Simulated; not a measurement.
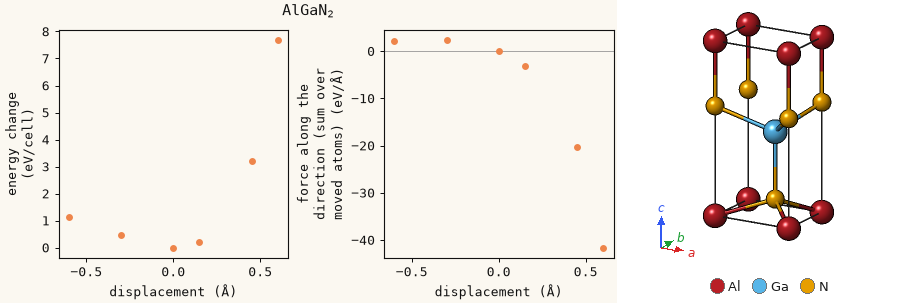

Method: one atom of a crystal moved along a line, all else fixed, by plane-wave density functional theory with PAW datasets, free energies less that of the undisturbed cell; scalar-relativistic. Level: r2SCAN, no spin polarisation.

- wave cutoff: 500 eV
- k mesh: 12×12×6
- occupations: Gaussian
- smearing width: 0.05 eV
- k shift: (0, 0, 0) (mesh steps)
- start: relaxed
- moved atom: 3
- direction: (−0.8256, −0.4767, −0.302) (Cartesian unit vector)

Starting cell:
```
CELL_PARAMETERS angstrom
3.14336 0.00000 0.00000
-1.57168 2.72223 0.00000
0.00000 0.00000 5.09305
ATOMIC_POSITIONS crystal
Al 0.00000 0.00000 0.99931
Ga 0.66667 0.33333 0.49730
N 0.66667 0.33333 0.11220
N 0.00000 0.00000 0.62758
```

**Figure.** Energy change and force along the direction (sum over moved atoms) against displacement for AlGaN₂, space group P3m1 (No. 156). The cell is drawn beside the plot.

The energy rises on both sides of the starting structure, which is therefore the lowest of these points. The energy change is 1.15 eV/cell at displacement −0.60 Å and 7.68 eV/cell at 0.60 Å; the lowest computed point is at displacement 0.00 Å (0.00 eV/cell), and no other minimum shows. The force along the direction (sum over moved atoms) goes from 2.1 eV/Å at displacement −0.60 Å to −41.6 eV/Å at 0.60 Å, not monotonically, with a high of 2.3 eV/Å at −0.30 Å, and changes sign near 0.00 Å.

Limits of the calculation: atoms far too close at some points of the scan.

Cost: 6 of the runs behind this (r2SCAN single point; inputs of 4 atoms) took 4.4 to 85 s of wall time each (median 64 s), on 1 to 2 threads of Intel Xeon 6975P-C (Granite Rapids) or Intel Xeon at 2.5 GHz (Skylake/Cascade Lake). Launch command of the longest: `dft run input.yaml --threads 1 --pin off --max-ram 2560MiB --backend cpu --events-out ev --progress --plain --runs-dir out`. The hosts were shared with other jobs. The program was a development build.
